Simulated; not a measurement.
Cell and atoms:

```
Zr S
1.0
    -3.63000    0.00000    5.85000
    -3.63000    0.00000   -5.85000
     3.63000   -6.28734    0.00000
Zr S
4 8
Direct
  0.00000 0.00000 0.00000
  0.01323 0.00628 0.47703
  0.48560 0.47070 0.96711
  0.49336 0.47807 0.49105
  0.95906 0.71222 0.63851
  0.93638 0.65248 0.12508
  0.42449 0.17942 0.62966
  0.43247 0.17374 0.14948
  0.04099 0.26355 0.84281
  0.03357 0.26544 0.30893
  0.51473 0.75694 0.81934
  0.54922 0.75952 0.30655
```

### What would you see if this were drawn?

Chemical formula ZrS$_{2}$. The structure is triclinic, space group P1. It is a distorted form of a primitive hexagonal structure, space group P-3m1 (No. 164) within 0.60 Å: cadmium iodide (CdI₂, 1T) type. The cell comprises 4 formula units: 4 Zr, 8 S. Zr is linked to six S in a distorted octahedral arrangement at 2.31 to 2.76 Å. Each S has three Zr in a trigonal pyramidal arrangement at 2.31 to 2.76 Å. Some metal-metal contacts may not be counted. The contacts within bonding distance build ZrS2 layers parallel to (1-10).

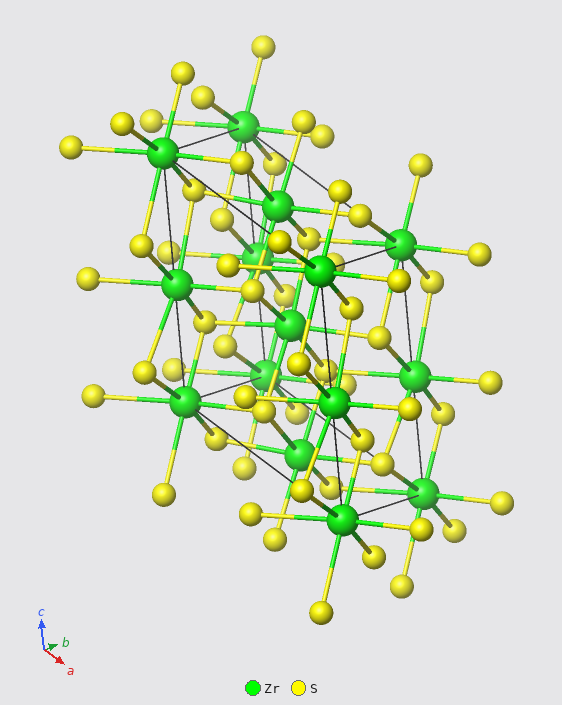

This ball-and-stick model is shown slightly off an axis. The box is the unit cell; atoms on or close to its faces, edges and corners are drawn wherever they repeat. A few atoms beyond the faces are included. Colours: zirconium green, sulfur yellow.

The initial geometry was a structure as deposited in the Crystallography Open Database. The cell was then strained or its atoms displaced on purpose. It went into a calculation with the program.

At this level of theory the run's own cell isn't at rest (forces up to 4.0 eV/Å), so its distances can differ from those at equilibrium, the more so the softer the solid.

The PBEsol single point behind this (12 atoms in its input) took 73 s (wall time) on 2 threads of Intel Xeon Platinum 8175M (Skylake/Cascade Lake), with a peak memory of 1.4 GiB. Launch command: `dft run input.yaml --threads 2 --pin off --max-ram 5120MiB --backend cpu --events-out ev --progress --plain --runs-dir out`. The host was shared with other jobs. The program was a development build.
